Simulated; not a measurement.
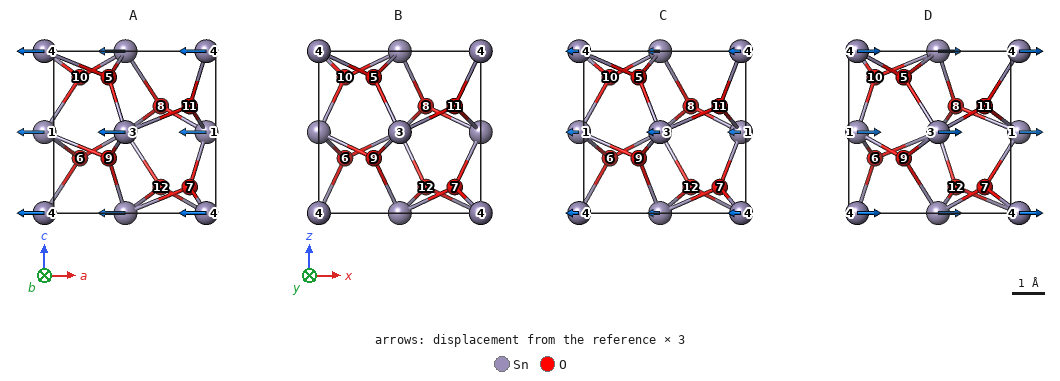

Energy scan for crystalline SnO$_{2}$ (Pa-3), in which the whole Sn sublattice is shifted rigidly, along Cartesian [1 0 0], all else fixed. Style: ball-and-stick. Shown: the cell of the calculation, along the b axis. Blue arrows: displacements from the reference.

Method: DFT PBE, scalar-relativistic, plane waves, PAW. Settings: plane-wave cutoff 420 eV; k-point mesh 8 × 8 × 8; occupations gaussian; smearing width 0.05 eV; no spin polarisation. Energies (free energies at the smearing named) are counted from the relaxed crystal.

Q: Rank the frames from lowest to highest energy.

A: Lowest first: B (the displacement 0.00 Å, 0.00 eV/cell), C (the displacement −0.15 Å, 0.53 eV/cell), D (the displacement 0.2625 Å, 1.69 eV/cell), A (the displacement −0.30 Å, 2.25 eV/cell). Over the whole scan: of the computed points the lowest is at the displacement 0.00 Å, 0.00 eV/cell. A fit over the points gives a curvature at zero of about 47 eV/Å² per cell. The well is symmetric. At the highest point the shortest interatomic distance is 1.87 Å, against 2.11 Å in the reference. The distortion takes the space group from Pa-3 to Pca2_1.

Time and hardware: 9 of the runs behind this (PBE single point; inputs of 12 atoms) needed 12 to 58 s of wall time each (median 43 s), on 4 threads of Intel Xeon at 2.5 GHz (Skylake/Cascade Lake). The hosts were shared, so the times are rough. The program was a development build.
